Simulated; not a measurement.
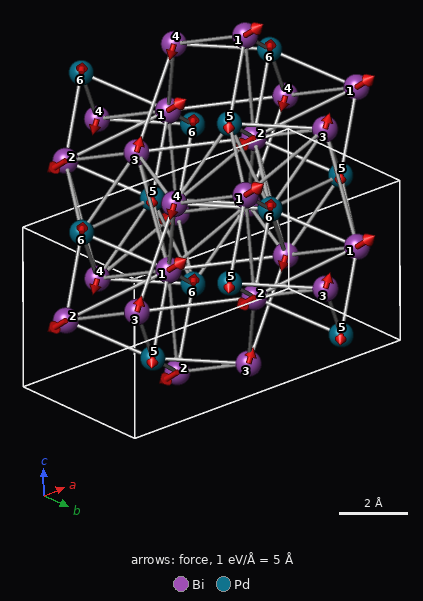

Starting geometry of a crystal of Bi₂Pd (set up in P-1) with the computed forces as red arrows. Style: ball-and-stick. Shown: the conventional cell (2 times the calculation's cell), repeated 1 × 1 × 2 with one cell outlined, from a free direction. Lengths and directions refer to the drawn axes.

All numbers below come from an electronic-structure code, DFT PBE, scalar-relativistic, plane waves, PAW. Set-up: plane-wave cutoff 420 eV; k-point mesh 10 × 6 × 6; occupations gaussian; smearing width 0.1 eV; no spin polarisation; cell and atoms relaxed; force threshold 0.005 eV/Å; at most 80 steps.

Is this structure relaxed? If not, where do the atoms go?

It isn't relaxed: the largest force vector, on Bi atoms, is 0.18 eV/Å. The final displacements follow the starting forces only in part (cosine between the two patterns 0.40). Over 5 accepted moves (6 points after the start) the energy falls by 4.1 meV per atom. The largest force component goes from 0.18 to 0.0023 eV/Å. The pressure goes from 1.83 to 0.00 GPa. At 1 point the geometry stayed and the basis and grid were re-selected for the new cell (energy shift of 0.2 meV per atom at most each time). The largest moves relative to the cell, 0.031 Å, are those of Bi3 and Bi4. Bi3 goes along [−2 −3 1]. Largest moves by element: Bi 0.031 Å, Pd 0.022 Å. The drawn cell changes as follows: a 12.840 → 12.905 Å (+0.5 %), b 4.286 → 4.343 Å (+1.3 %), c 5.753 → 5.766 Å (+0.2 %), α 90.2° → 89.9°, β 103.9° → 103.2°, γ 90.0° → 89.8°; the volume changes by +2.4 %. Near-neighbour distances that change, for instance: Bi1–Bi2 3.453 → 3.523 Å, Bi1–Bi4 3.600 → 3.656 Å, Bi3–Bi4 3.323 → 3.364 Å, Bi3–Bi4 (another image) 3.446 → 3.483 Å. The space group stays P-1 (No. 2).

Cost: the PBE cell relaxation behind this (6 atoms in its input) needed 4 min of wall time on 4 threads of Arm Neoverse V1, with a peak memory of 1.3 GiB. Command: `dft run input.yaml --threads 4 --pin off --max-ram 10240MiB --backend cpu --events-out ev --progress --plain --runs-dir out`. The host was shared, and the program was a development build.
